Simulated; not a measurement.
# Geometry relaxation of TaGe₃Sb₁₆Te₂₈ (part 1 of 3)

System: TaGe₃Sb₁₆Te₂₈ (defect cell, 48 atoms in the cell).
Method: DFT PBE, scalar-relativistic, plane waves, PAW, spin-polarised.

The structure derives from a Materials Project entry.

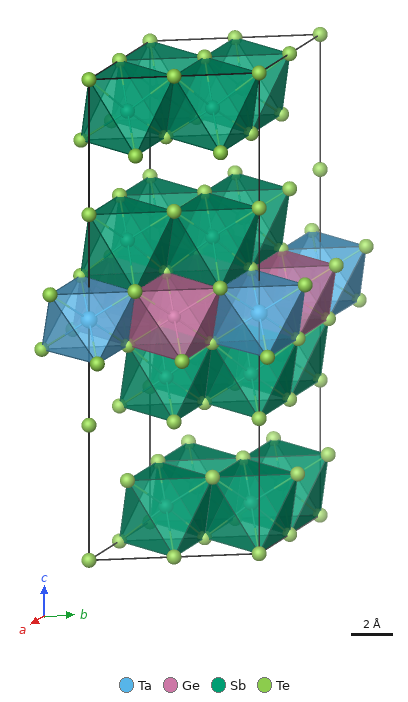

Figure 1. The starting structure (polyhedral view of the cell of the calculation, seen slightly off an axis; polyhedra are completed across the faces of the cell). An atom can appear more than once, as a periodic image.

Summary:

- outcome: converged
- electrons treated: 743
- free energy: −322012.3736 eV
- Fermi energy: 9.318 eV
- net moment of the cell: 2.74 μB
- integrated absolute moment: 3.07 μB
- final volume: 1570.24 Å³
- largest force (length of the vector) at the end: 0.057 eV/Å
- hardware: 8 threads of Arm Neoverse V2, 24 GiB of memory available, shared host
- wall time: 16 min (CPU time 2.1 h)
- peak memory: 11 GiB

Remarks:

Spin–orbit coupling is left out, which matters for Ta.

The input:
```yaml
crystal:
  lattice:
    - [8.578601, 0.0, 0.0]
    - [-4.2893, 7.429286, 0.0]
    - [0.0, 0.0, 24.637778]
  atoms:
    - { symbol: Ta, position: [0.0038782257, 0.0013761795, 0.5007665658], spin: 0.5 }
    - { symbol: Ge, position: [0.0, 0.5, 0.5] }
    - { symbol: Ge, position: [0.5, 0.0, 0.5] }
    - { symbol: Ge, position: [0.5, 0.5, 0.5] }
    - { symbol: Sb, position: [0.333333, 0.166667, 0.918899] }
    - { symbol: Sb, position: [0.333333, 0.666667, 0.918899] }
    - { symbol: Sb, position: [0.833333, 0.166667, 0.918899] }
    - { symbol: Sb, position: [0.833333, 0.666667, 0.918899] }
    - { symbol: Sb, position: [0.166667, 0.333333, 0.349752] }
    - { symbol: Sb, position: [0.166667, 0.833333, 0.349752] }
    - { symbol: Sb, position: [0.666667, 0.333333, 0.349752] }
    - { symbol: Sb, position: [0.666667, 0.833333, 0.349752] }
    - { symbol: Sb, position: [0.166667, 0.333333, 0.081101] }
    - { symbol: Sb, position: [0.166667, 0.833333, 0.081101] }
    - { symbol: Sb, position: [0.666667, 0.333333, 0.081101] }
    - { symbol: Sb, position: [0.666667, 0.833333, 0.081101] }
    - { symbol: Sb, position: [0.333333, 0.166667, 0.650248] }
    - { symbol: Sb, position: [0.333333, 0.666667, 0.650248] }
    - { symbol: Sb, position: [0.833333, 0.166667, 0.650248] }
    - { symbol: Sb, position: [0.833333, 0.666667, 0.650248] }
    - { symbol: Te, position: [0.166667, 0.333333, 0.849732] }
    - { symbol: Te, position: [0.166667, 0.833333, 0.849732] }
    - { symbol: Te, position: [0.666667, 0.333333, 0.849732] }
    - { symbol: Te, position: [0.666667, 0.833333, 0.849732] }
    - { symbol: Te, position: [0.333333, 0.166667, 0.150268] }
    - { symbol: Te, position: [0.333333, 0.666667, 0.150268] }
    - { symbol: Te, position: [0.833333, 0.166667, 0.150268] }
    - { symbol: Te, position: [0.833333, 0.666667, 0.150268] }
    - { symbol: Te, position: [0.0, 0.0, 0.718978] }
    - { symbol: Te, position: [0.0, 0.5, 0.718978] }
    - { symbol: Te, position: [0.5, 0.0, 0.718978] }
    - { symbol: Te, position: [0.5, 0.5, 0.718978] }
    - { symbol: Te, position: [0.3311272578, 0.1675159071, 0.43281215], spin: 0.5 }
    - { symbol: Te, position: [0.333333, 0.666667, 0.431394] }
    - { symbol: Te, position: [0.8340610757, 0.1697669307, 0.4317022546], spin: 0.5 }
    - { symbol: Te, position: [0.8326312416, 0.6630410802, 0.4301543216], spin: 0.5 }
    - { symbol: Te, position: [0.1667014626, 0.3301423524, 0.5679546116], spin: 0.5 }
    - { symbol: Te, position: [0.1656766405, 0.8306272611, 0.5679864024], spin: 0.5 }
    - { symbol: Te, position: [0.666667, 0.333333, 0.568606] }
    - { symbol: Te, position: [0.6719298142, 0.8335586287, 0.5682207651], spin: 0.5 }
    - { symbol: Te, position: [0.0, 0.0, 0.0] }
    - { symbol: Te, position: [0.0, 0.5, 0.0] }
    - { symbol: Te, position: [0.5, 0.0, 0.0] }
    - { symbol: Te, position: [0.5, 0.5, 0.0] }
    - { symbol: Te, position: [0.0, 0.0, 0.281022] }
    - { symbol: Te, position: [0.0, 0.5, 0.281022] }
    - { symbol: Te, position: [0.5, 0.0, 0.281022] }
    - { symbol: Te, position: [0.5, 0.5, 0.281022] }
magnetization:
  spin_polarized: true
basis:
  ecutwfc: 420
  fft_grid_basis: typed
kpoints:
  mp_grid: { grid: [3, 3, 1] }
hamiltonian:
  xc: pbe
  pseudopotentials: { kind: paw }
scf:
  occupations: { method: gaussian, width: 0.05 }
output:
  forces: true
  stress: false
  eigenvalues: false
  bader: false
  write_density: false
  volumetric_format: npy
  populations: true
relax:
  adjacent_minimum: "off"
  max_steps: 30
  f_tol: 0.05
```

Launched with:
```bash
dft run input.yaml --threads 8 --pin off --max-ram 16384MiB --backend cpu --events-out ev --progress --plain --runs-dir out
```

The program's output:
```
settings of this run that can trade accuracy for cost: output.eigenvalues: false. Do not mix this run's numbers with those of runs without the same settings; the input reference describes each key
Engine: dft, aarch64-unknown-linux-gnu
Pseudopotentials: kind: paw
Pseudopotential: Ta, paw, valence charge 13, recommended cutoff 420 eV (normal), Ta.paw
Pseudopotential: Ge, paw, valence charge 14, recommended cutoff 420 eV (normal), Ge.paw
Pseudopotential: Sb, paw, valence charge 15, recommended cutoff 420 eV (normal), Sb.paw
Pseudopotential: Te, paw, valence charge 16, recommended cutoff 420 eV (normal), Te.paw
Functional definition: PBE
  parameter kappa = 0.804
  parameter beta = 0.06672455060314922
  exchange = pbe_x(kappa = kappa, mu = beta*pi^2/3)
  correlation = pbe_c(beta = beta)
Crystal: 48 atoms, lattice volume = 1570.237 Å³
Basis set: ecut = 420 eV, 30713 PW (Γ), exchange–correlation on 120×120×360 points (8 copies of the dense FFT grid, shifted against one another)
Bands: 448, of which v1, the nominal top of the filled ones, is band 372 counted from 1 (371 counted from 0)
Symmetry: 1 space group operations
Space group: P1 (ITA 1), of the structure as read, at distance tolerance 1.2e-4 Å
Magnetic group: BNS 1.1 (UNI 1), of the structure as read, at distance tolerance 1.2e-4 Å
k-points: 5 of 9 (time reversal used)
Non-local potential: Ta, projectors of the file, l = 0: 3, l = 1: 2, l = 2: 2, l = 3: 1
Non-local potential: Ge, projectors of the file, l = 0: 2, l = 1: 2, l = 2: 3, l = 3: 1
Non-local potential: Sb, projectors of the file, l = 0: 2, l = 1: 2, l = 2: 2, l = 3: 2
Non-local potential: Te, projectors of the file, l = 0: 2, l = 1: 2, l = 2: 2, l = 3: 2
PAW form: soft (Blöchl's): semilocal exchange-correlation on the pseudo side does not see the compensation charge
PAW one-centre angular grid: Ta, 590 points (default); XC on 64 Gauss nodes
PAW one-centre angular grid: Ge, 590 points (default); XC on 64 Gauss nodes
PAW one-centre angular grid: Sb, 590 points (default); XC on 64 Gauss nodes
PAW one-centre angular grid: Te, 590 points (default); XC on 64 Gauss nodes
Initial density: superposition of atomic densities (chi_scale 0.1, normalization cell, long waves kept (reshape's long-wave potential 0.80 eV rms))
Starting moments: Σ|m| = 3.5 μB on 7 of 48 sites
Initial wavefunctions: pseudopotential atomic-orbital guess
Functional: x = pbe(κ = 0.804, μ = 0.2195149727645171), c = pbe(β = 0.06672455060314922)
SCF iter   1: F=—  HF=-322017.580723 eV  |F-HF|=—  |Δ(HF+E_count)|=         —  Δρ=1.45e-2 (↑1.32e-2 ↓1.45e-2)  dr2=2.43e2  dr2_m=8.81e-2  M=0.734 μB ∫|m|=1.295 μB  β_m=0.30  ethr=3.10e-3  ⟨swp⟩=6.0  Hψ=16780  notcnv=0  defer=103
Mixer restart at iter 1: flushing history
preconditioner: auto → Kerker (q_TF=auto, 2.408 Å⁻¹)  [metal: Δε(μ)=0.010 eV  Ē_g=8.070 eV  σ=0.050 eV  W_gap=0.11  n_scr=372 (ndim 8)  ℏωp=15.3 eV  f_vac=0.022  D(μ)=54.17/eV (n_scr^D=420)]
spin=Collinear: Kerker preconditioning applied to the charge; magnetization (m = ρ↑ − ρ↓) channel mixes plain (no charge-response kernel on spin).
SCF iter   2: F=—  HF=-322017.132169 eV  |F-HF|=—  |Δ(HF+E_count)|=   4.49e-1  Δρ=1.07e-2 (↑1.03e-2 ↓1.07e-2)  dr2=1.68e2  dr2_m=5.04e-2  M=1.153 μB ∫|m|=1.410 μB  β_m=0.65  ethr=3.10e-3  ⟨swp⟩=3.0  Hψ=5382  notcnv=0  defer=344
SCF iter   3: F=—  HF=-322010.268004 eV  |F-HF|=—  |Δ(HF+E_count)|=    6.86e0  Δρ=6.73e-3 (↑4.61e-3 ↓6.73e-3)  dr2=1.28e1  dr2_m=4.83e-2  M=2.106 μB ∫|m|=2.144 μB  β_m=0.82  ethr=3.10e-3  ⟨swp⟩=3.0  Hψ=6911  notcnv=0  defer=692
SCF iter   4: F=—  HF=-322012.440218 eV  |F-HF|=—  |Δ(HF+E_count)|=    2.17e0  Δρ=3.94e-3 (↑3.60e-3 ↓3.94e-3)  dr2=7.92e0  dr2_m=7.47e-3  M=2.134 μB ∫|m|=2.243 μB  β_m=0.91  ethr=1.72e-3  ⟨swp⟩=3.0  Hψ=7646  notcnv=0  defer=640
SCF iter   5: F=—  HF=-322011.205855 eV  |F-HF|=—  |Δ(HF+E_count)|=    1.23e0  Δρ=7.36e-3 (↑7.36e-3 ↓2.78e-3)  dr2=7.45e0  dr2_m=9.80e-2  M=2.799 μB ∫|m|=2.929 μB  β_m=0.73  ethr=1.07e-3  ⟨swp⟩=3.8  Hψ=8564  notcnv=0  defer=640
SCF iter   6: F=—  HF=-322011.858665 eV  |F-HF|=—  |Δ(HF+E_count)|=   6.53e-1  Δρ=3.13e-3 (↑3.13e-3 ↓1.25e-3)  dr2=2.60e0  dr2_m=2.08e-2  M=2.791 μB ∫|m|=2.996 μB  β_m=0.87  ethr=1.00e-3  ⟨swp⟩=3.0  Hψ=7600  notcnv=0  defer=659
SCF iter   7: F=—  HF=-322012.019982 eV  |F-HF|=—  |Δ(HF+E_count)|=         —  Δρ=1.04e-3 (↑9.84e-4 ↓1.04e-3)  dr2=1.08e0  dr2_m=2.50e-3  M=2.904 μB ∫|m|=3.206 μB  β_m=0.87  ethr=3.51e-4  ⟨swp⟩=2.9  Hψ=7602  notcnv=0  defer=669
SCF iter   8: F=—  HF=-322011.969700 eV  |F-HF|=—  |Δ(HF+E_count)|=   5.03e-2  Δρ=7.61e-4 (↑7.58e-4 ↓7.61e-4)  dr2=5.77e-1  dr2_m=2.85e-3  M=2.879 μB ∫|m|=3.226 μB  β_m=0.93  ethr=1.46e-4  ⟨swp⟩=2.8  Hψ=6211  notcnv=0  defer=655
SCF iter   9: F=—  HF=-322011.932111 eV  |F-HF|=—  |Δ(HF+E_count)|=   3.76e-2  Δρ=7.42e-4 (↑7.42e-4 ↓5.00e-4)  dr2=3.10e-1  dr2_m=1.23e-3  M=2.802 μB ∫|m|=3.132 μB  β_m=0.84  ethr=7.77e-5  ⟨swp⟩=2.3  Hψ=6110  notcnv=0  defer=647
SCF iter  10: F=—  HF=-322011.909228 eV  |F-HF|=—  |Δ(HF+E_count)|=   2.29e-2  Δρ=3.48e-4 (↑3.48e-4 ↓2.76e-4)  dr2=2.88e-2  dr2_m=4.95e-4  M=2.771 μB ∫|m|=3.127 μB  β_m=0.92  ethr=4.17e-5  ⟨swp⟩=2.0  Hψ=6850  notcnv=0  defer=647
SCF iter  11: F=—  HF=-322011.907242 eV  |F-HF|=—  |Δ(HF+E_count)|=   1.99e-3  Δρ=2.69e-4 (↑2.69e-4 ↓1.30e-4)  dr2=1.21e-2  dr2_m=1.13e-4  M=2.774 μB ∫|m|=3.126 μB  β_m=0.96  ethr=3.87e-6  ⟨swp⟩=2.7  Hψ=6773  notcnv=0  defer=637
SCF iter  12: F=—  HF=-322011.907404 eV  |F-HF|=—  |Δ(HF+E_count)|=   1.62e-4  Δρ=1.26e-4 (↑1.26e-4 ↓6.42e-5)  dr2=1.32e-3  dr2_m=9.34e-5  M=2.758 μB ∫|m|=3.109 μB  β_m=0.98  ethr=1.62e-6  ⟨swp⟩=2.0  Hψ=8197  notcnv=0  defer=637
SCF iter  13: F=—  HF=-322011.907624 eV  |F-HF|=—  |Δ(HF+E_count)|=   2.20e-4  Δρ=4.86e-5 (↑4.86e-5 ↓3.00e-5)  dr2=3.32e-4  dr2_m=5.47e-6  M=2.762 μB ∫|m|=3.113 μB  β_m=0.96  ethr=1.78e-7  ⟨swp⟩=2.0  Hψ=6370  notcnv=0  defer=637
SCF iter  14: F=—  HF=-322011.907660 eV  |F-HF|=—  |Δ(HF+E_count)|=   3.61e-5  Δρ=2.36e-5 (↑2.36e-5 ↓1.46e-5)  dr2=9.12e-5  dr2_m=2.49e-6  M=2.762 μB ∫|m|=3.113 μB  β_m=0.98  ethr=4.47e-8  ⟨swp⟩=2.0  Hψ=5955  notcnv=0  defer=637
SCF iter  15: F=-322011.907649 eV  HF=-322011.907671 eV  |F-HF|=2.20e-5  |Δ(HF+E_count)|=   1.10e-5  Δρ=1.08e-5 (↑1.08e-5 ↓8.84e-6)  dr2=2.88e-5  dr2_m=2.46e-7  M=2.762 μB ∫|m|=3.115 μB  ethr=8.41e-9  ⟨swp⟩=2.0  Hψ=11494  notcnv=0
SCF 1 converged in 15 iterations: F = -322011.907649 eV  dr2 = 2.88e-5
  greatest PAW one-centre occupation: 0.999 electrons in one spin orbital (limit 2), on the Ta atom at site 0 (counted from 0), in its partial waves of l = 0
relax step   1: F+E_penalty+E_count = -322011.90764928 eV  Δ(F+E_penalty+E_count) = +0.000e0 eV  max|allowed force component| = 7.331e-1 eV/Å  Δτ_max = 0.0000 Å  (15 SCF iters, dr2 threshold 6.25e-5 eV, accepted)
Initial density: handed on by an earlier stage of this run
Starting moments: Σ|m| = 3.5 μB on 7 of 48 sites; this step starts from the density that it was given
Initial wavefunctions: those handed on with the density
iter 1 solved again at ethr=7.11e-5 eV; its pass at ethr=3.10e-3 eV (dr2=5.28e-1 eV) is discarded
SCF iter   1: F=—  HF=-322012.282128 eV  |F-HF|=—  |Δ(HF+E_count)|=         —  Δρ=3.10e-3 (↑2.93e-3 ↓3.10e-3)  dr2=6.13e-1  dr2_m=1.04e-1  M=2.793 μB ∫|m|=3.140 μB  β_m=0.30  ethr=7.11e-5  ⟨swp⟩=1.9  Hψ=15741  notcnv=0  defer=629
preconditioner: auto → Resta (q_TF=auto, 2.408 Å⁻¹)  ε∞=4.6  [insulator: Δε(μ)=0.130 eV  Ē_g=8.094 eV  σ=0.050 eV  W_gap=0.73  n_scr=372 (ndim 8)  ℏωp=15.3 eV  f_vac=0.029  D(μ)=9.33/eV (n_scr^D=38)  ε∞_Penn≈4.6]
spin=Collinear: Resta preconditioning applied to the charge; magnetization (m = ρ↑ − ρ↓) channel mixes plain (no charge-response kernel on spin).
SCF iter   2: F=—  HF=-322012.316543 eV  |F-HF|=—  |Δ(HF+E_count)|=   3.44e-2  Δρ=2.36e-3 (↑2.36e-3 ↓2.18e-3)  dr2=1.84e-1  dr2_m=6.20e-2  M=2.767 μB ∫|m|=3.110 μB  β_m=0.38  ethr=7.11e-5  ⟨swp⟩=1.9  Hψ=4831  notcnv=0  defer=629
SCF iter   3: F=—  HF=-322012.324788 eV  |F-HF|=—  |Δ(HF+E_count)|=   8.24e-3  Δρ=1.54e-3 (↑1.54e-3 ↓1.46e-3)  dr2=9.08e-2  dr2_m=2.64e-2  M=2.778 μB ∫|m|=3.103 μB  β_m=0.52  ethr=2.47e-5  ⟨swp⟩=1.6  Hψ=4767  notcnv=0  defer=629
SCF iter   4: F=—  HF=-322012.336939 eV  |F-HF|=—  |Δ(HF+E_count)|=   1.22e-2  Δρ=5.38e-4 (↑5.38e-4 ↓3.26e-4)  dr2=3.32e-2  dr2_m=1.91e-3  M=2.767 μB ∫|m|=3.077 μB  β_m=0.58  ethr=1.22e-5  ⟨swp⟩=2.0  Hψ=7439  notcnv=0  defer=629
SCF iter   5: F=—  HF=-322012.341012 eV  |F-HF|=—  |Δ(HF+E_count)|=   4.07e-3  Δρ=3.07e-4 (↑3.07e-4 ↓1.97e-4)  dr2=1.16e-1  dr2_m=3.72e-4  M=2.769 μB ∫|m|=3.076 μB  β_m=0.58  ethr=4.47e-6  ⟨swp⟩=2.0  Hψ=6012  notcnv=0  defer=630
SCF iter   6: F=—  HF=-322012.338127 eV  |F-HF|=—  |Δ(HF+E_count)|=   2.88e-3  Δρ=1.17e-4 (↑1.17e-4 ↓7.78e-5)  dr2=5.47e-3  dr2_m=5.51e-5  M=2.770 μB ∫|m|=3.075 μB  β_m=0.50  ethr=4.47e-6  ⟨swp⟩=1.0  Hψ=4480  notcnv=0  defer=629
SCF iter   7: F=—  HF=-322012.337883 eV  |F-HF|=—  |Δ(HF+E_count)|=   2.43e-4  Δρ=5.44e-5 (↑5.44e-5 ↓3.78e-5)  dr2=9.74e-5  dr2_m=1.65e-5  M=2.770 μB ∫|m|=3.075 μB  β_m=0.67  ethr=7.36e-7  ⟨swp⟩=1.0  Hψ=4480  notcnv=0  defer=629
SCF iter   8: F=—  HF=-322012.337936 eV  |F-HF|=—  |Δ(HF+E_count)|=   5.27e-5  Δρ=1.68e-5 (↑1.68e-5 ↓1.44e-5)  dr2=1.33e-5  dr2_m=1.91e-6  M=2.770 μB ∫|m|=3.074 μB  β_m=0.77  ethr=1.31e-8  ⟨swp⟩=2.0  Hψ=8265  notcnv=0  defer=630
iter 9 did not close the SCF: its close was put off for a magnetic moment that had not settled (scf_convergence_deferred on its scf_iter line)
SCF iter   9: F=-322012.337927 eV  HF=-322012.337946 eV  |F-HF|=1.84e-5  |Δ(HF+E_count)|=   9.61e-6  Δρ=1.22e-5 (↑1.22e-5 ↓3.09e-6)  dr2=2.04e-5  dr2_m=5.54e-7  M=2.770 μB ∫|m|=3.073 μB  β_m=0.85  ethr=1.78e-9  ⟨swp⟩=2.0  Hψ=12991  notcnv=0
SCF iter  10: F=-322012.337943 eV  HF=-322012.337946 eV  |F-HF|=2.40e-6  |Δ(HF+E_count)|=   8.09e-8  Δρ=3.39e-6 (↑3.39e-6 ↓1.59e-6)  dr2=2.71e-6  dr2_m=3.43e-8  M=2.770 μB ∫|m|=3.073 μB  ethr=1.78e-9  ⟨swp⟩=1.1  Hψ=9349  notcnv=0
SCF 2 converged in 10 iterations: F = -322012.337943 eV  dr2 = 2.71e-6
relax step   2: F+E_penalty+E_count = -322012.33794324 eV  Δ(F+E_penalty+E_count) = -4.303e-1 eV  max|allowed force component| = 2.795e-1 eV/Å  Δτ_max = 0.1950 Å  (10 SCF iters, dr2 threshold 3.36e-5 eV, accepted)
SCF iter   1: F=—  HF=-322012.364123 eV  |F-HF|=—  |Δ(HF+E_count)|=         —  Δρ=7.52e-4 (↑7.27e-4 ↓7.52e-4)  dr2=2.52e-2  dr2_m=3.83e-3  M=2.742 μB ∫|m|=3.061 μB  β_m=0.65  ethr=2.56e-4  ⟨swp⟩=6.2  Hψ=11548  notcnv=0  defer=594
preconditioner: auto → Resta (q_TF=auto, 2.408 Å⁻¹)  ε∞=4.5  [insulator: Δε(μ)=0.064 eV  Ē_g=8.097 eV  σ=0.050 eV  W_gap=0.63  n_scr=372 (ndim 8)  ℏωp=15.3 eV  f_vac=0.029  D(μ)=14.21/eV (n_scr^D=52)  ε∞_Penn≈4.5]
spin=Collinear: Resta preconditioning applied to the charge; magnetization (m = ρ↑ − ρ↓) channel mixes plain (no charge-response kernel on spin).
SCF iter   2: F=—  HF=-322012.364212 eV  |F-HF|=—  |Δ(HF+E_count)|=   8.94e-5  Δρ=3.30e-4 (↑3.30e-4 ↓3.23e-4)  dr2=1.42e-2  dr2_m=6.23e-4  M=2.752 μB ∫|m|=3.066 μB  β_m=0.60  ethr=3.39e-6  ⟨swp⟩=2.0  Hψ=7438  notcnv=0  defer=594
SCF iter   3: F=—  HF=-322012.365779 eV  |F-HF|=—  |Δ(HF+E_count)|=   1.57e-3  Δρ=2.18e-4 (↑2.18e-4 ↓2.01e-4)  dr2=4.45e-2  dr2_m=1.56e-4  M=2.724 μB ∫|m|=3.045 μB  β_m=0.48  ethr=1.91e-6  ⟨swp⟩=2.0  Hψ=4836  notcnv=0  defer=596  recentre
SCF iter   4: F=—  HF=-322012.364563 eV  |F-HF|=—  |Δ(HF+E_count)|=   1.22e-3  Δρ=7.61e-5 (↑7.61e-5 ↓7.27e-5)  dr2=6.72e-4  dr2_m=6.20e-6  M=2.743 μB ∫|m|=3.059 μB  β_m=0.61  ethr=1.91e-6  ⟨swp⟩=1.8  Hψ=4494  notcnv=0  defer=594
SCF iter   5: F=—  HF=-322012.364741 eV  |F-HF|=—  |Δ(HF+E_count)|=   1.78e-4  Δρ=3.99e-5 (↑3.99e-5 ↓3.29e-5)  dr2=2.41e-3  dr2_m=1.68e-6  M=2.741 μB ∫|m|=3.058 μB  β_m=0.61  ethr=9.04e-8  ⟨swp⟩=2.4  Hψ=6787  notcnv=0  defer=594
SCF iter   6: F=—  HF=-322012.364710 eV  |F-HF|=—  |Δ(HF+E_count)|=   3.18e-5  Δρ=2.87e-5 (↑2.87e-5 ↓2.23e-5)  dr2=1.37e-3  dr2_m=1.37e-6  M=2.741 μB ∫|m|=3.058 μB  β_m=0.50  ethr=9.04e-8  ⟨swp⟩=1.9  Hψ=4601  notcnv=0  defer=594
SCF iter   7: F=—  HF=-322012.364671 eV  |F-HF|=—  |Δ(HF+E_count)|=   3.87e-5  Δρ=1.37e-5 (↑1.37e-5 ↓1.17e-5)  dr2=8.60e-5  dr2_m=4.75e-7  M=2.741 μB ∫|m|=3.058 μB  β_m=0.53  ethr=9.04e-8  ⟨swp⟩=1.4  Hψ=4486  notcnv=0  defer=594
SCF iter   8: F=—  HF=-322012.364671 eV  |F-HF|=—  |Δ(HF+E_count)|=   1.73e-7  Δρ=6.69e-6 (↑6.69e-6 ↓4.91e-6)  dr2=7.93e-6  dr2_m=1.12e-7  M=2.741 μB ∫|m|=3.058 μB  β_m=0.67  ethr=1.16e-8  ⟨swp⟩=1.5  Hψ=4494  notcnv=0  defer=594
SCF iter   9: F=—  HF=-322012.364675 eV  |F-HF|=—  |Δ(HF+E_count)|=   4.19e-6  Δρ=4.97e-6 (↑4.97e-6 ↓2.40e-6)  dr2=3.94e-6  dr2_m=6.41e-8  M=2.741 μB ∫|m|=3.058 μB  β_m=0.83  ethr=1.07e-9  ⟨swp⟩=2.0  Hψ=8056  notcnv=0  defer=594
SCF iter  10: F=-322012.364674 eV  HF=-322012.364677 eV  |F-HF|=3.24e-6  |Δ(HF+E_count)|=   2.03e-6  Δρ=2.41e-6 (↑2.41e-6 ↓1.90e-6)  dr2=3.45e-6  dr2_m=6.59e-9  M=2.741 μB ∫|m|=3.058 μB  ethr=5.30e-10  ⟨swp⟩=2.0  Hψ=13481  notcnv=0
SCF 3 converged in 10 iterations: F = -322012.364674 eV  dr2 = 3.45e-6
```
